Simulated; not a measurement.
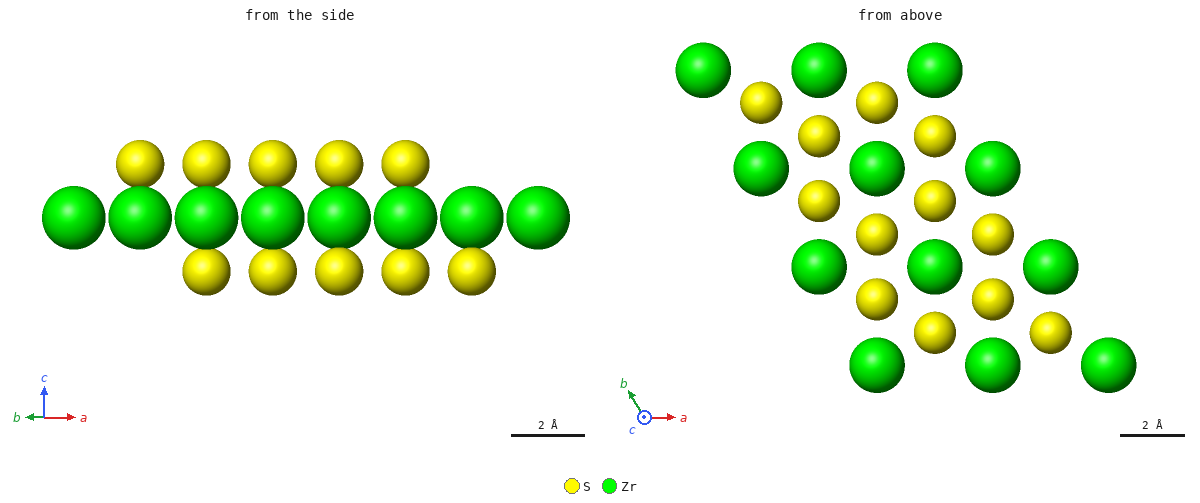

A spheres-only picture of a periodic sheet, seen from the side and from above. The surface normal points up in side views; the vacuum is left out. 2×3 cells are drawn in the plane, with atoms at the edges repeated.

The cell holds 1 Zr, 2 S.

### With which atoms do the two faces end?

The top face ends in S, the bottom face in S. The two faces are alike.

### What height do the atoms span?

About 3.0 Å from the lowest to the highest atom.

### Count the planes and say what each contains, starting at the top.

Three planes: S / Zr / S.

The initial geometry was a structure based on an entry of the Crystallography Open Database, from which a slab or single sheet was cut. The cell was then strained or its atoms displaced on purpose. The atoms were relaxed in a fixed cell with DFT PBE+D3(BJ), scalar-relativistic, plane waves, PAW.

Cost: the PBE+D3(BJ) relaxation behind this (3 atoms in its input) took 73 s of wall time on one thread of Arm Neoverse V1, with a peak memory of 0.6 GiB. The host was shared, and the program was a development build.
